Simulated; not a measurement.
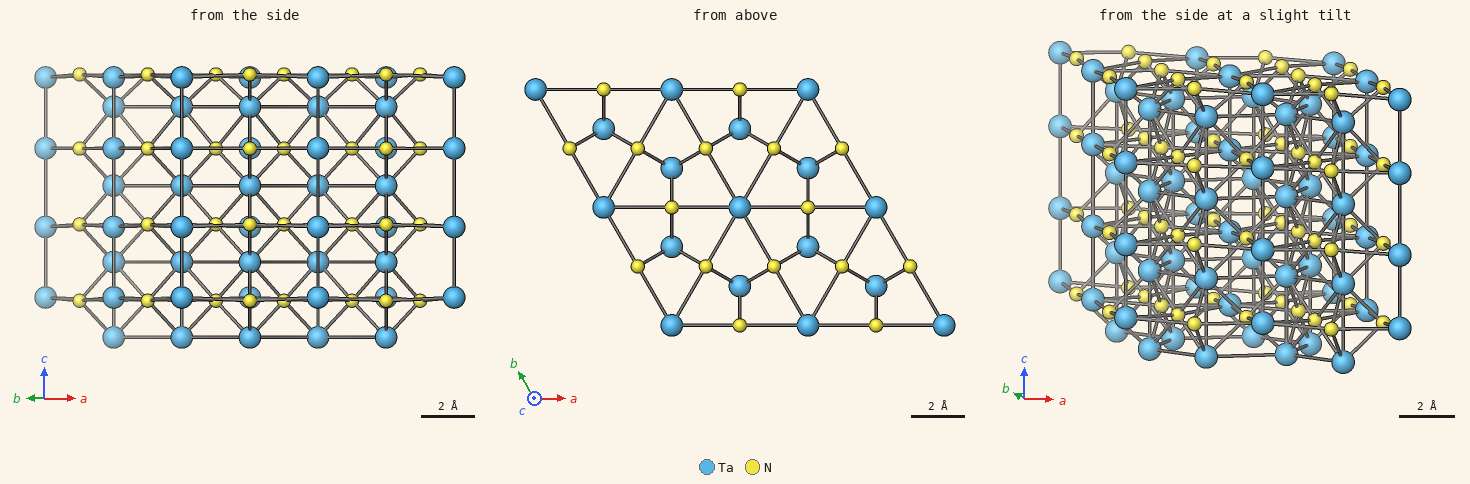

A ball-and-stick picture of a periodic slab, seen from the side, from above and from the side at a slight tilt. The surface normal points up in side views; the vacuum is left out. 2×2 cells are drawn in the plane, with atoms at the edges repeated.

The cell holds 12 Ta, 12 N. The slab was cut from bulk TaN (P6/mmm).

> Are the two faces alike, and what ends them?

The top face ends in N and Ta, the bottom face in Ta. The faces differ, so the slab can carry a dipole.

> What is its extent along the surface normal?

About 10 Å from the lowest to the highest atom.

> Go down through the slab and list the planes.

Eight planes: TaN3 / Ta / TaN3 / Ta / TaN3 / Ta / TaN3 / Ta.

> Which lattice plane is parallel to the surface?

(0 0 1).

Method used: DFT PBEsol, scalar-relativistic, plane waves, PAW. It ran with plane waves up to 420 eV, k-points on a 9×9×1 grid, Gaussian smearing of 0.1 eV, no spin polarisation.

> How much energy takes an electron from the Fermi level to the vacuum on each side?

4.97 eV at the top and 4.46 eV at the bottom.

The initial geometry was a structure as deposited in the Crystallography Open Database, from which, or from its relaxed cell, a slab was cut. The atoms were relaxed in a fixed cell with the program, DFT PBEsol, scalar-relativistic, plane waves, PAW.

Time and hardware: the PBEsol relaxation behind this (24 atoms in its input) took 8.8 min of wall time on 2 threads of Arm Neoverse V1, with a peak memory of 1.5 GiB. Launch command: `dft run input.yaml --threads 2 --pin off --max-ram 5120MiB --backend cpu --events-out ev --progress --plain --runs-dir out`. The host was shared, and the program was a development build.
